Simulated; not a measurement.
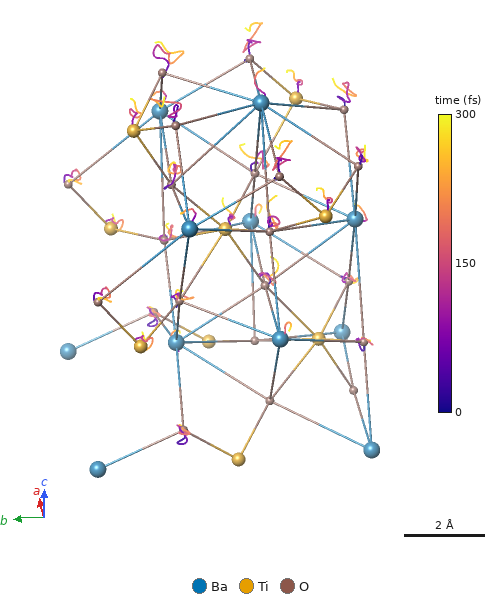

First-principles dynamics of a slab of BaTiO3(100) (30 atoms in the cell), 300 fs long. Lines trace each atom's path, coloured by time; spheres stand at the starting positions. Fixed atoms have no trace. Seen from a free direction in the simulation cell, with the vacuum cut short.

These are results of DFT PBE, scalar-relativistic, plane waves, PAW, not measurements. Run with plane-wave cutoff 420 eV; k-point mesh 2 × 2 × 1; Fermi-Dirac smearing 0.05 eV; low-accuracy preset; 5 atoms held fixed; Langevin thermostat (NVT); set temperature 1200 K; time step 1 fs; friction 0.005 per fs.

**What do the traces tell about the motion?**

In the second half of the run the atoms are, in the root-mean-square, this far from where they began (common drift taken out): Ba 0.49 Å, O 0.48 Å, Ti 0.45 Å. Against the typical shortest distance between atoms in the first frame, about 1.9 Å these are wide excursions, but the first-neighbour bonds of the start all hold: the network flexes, or its layers or units shift against each other, without breaking.

Limits of the set-up: the program's low-accuracy preset was used.

Timing: the PBE dynamics run behind this (30 atoms in its input) took 14 min (wall time) on 4 threads of AMD EPYC 9R45 (Zen 5), with a peak memory of 2.9 GiB. The command was `dft run input.yaml --threads 4 --pin off --max-ram 10240MiB --backend cpu --events-out ev --progress --plain --runs-dir out`. The host was shared, so the time is rough. The program was a development build.
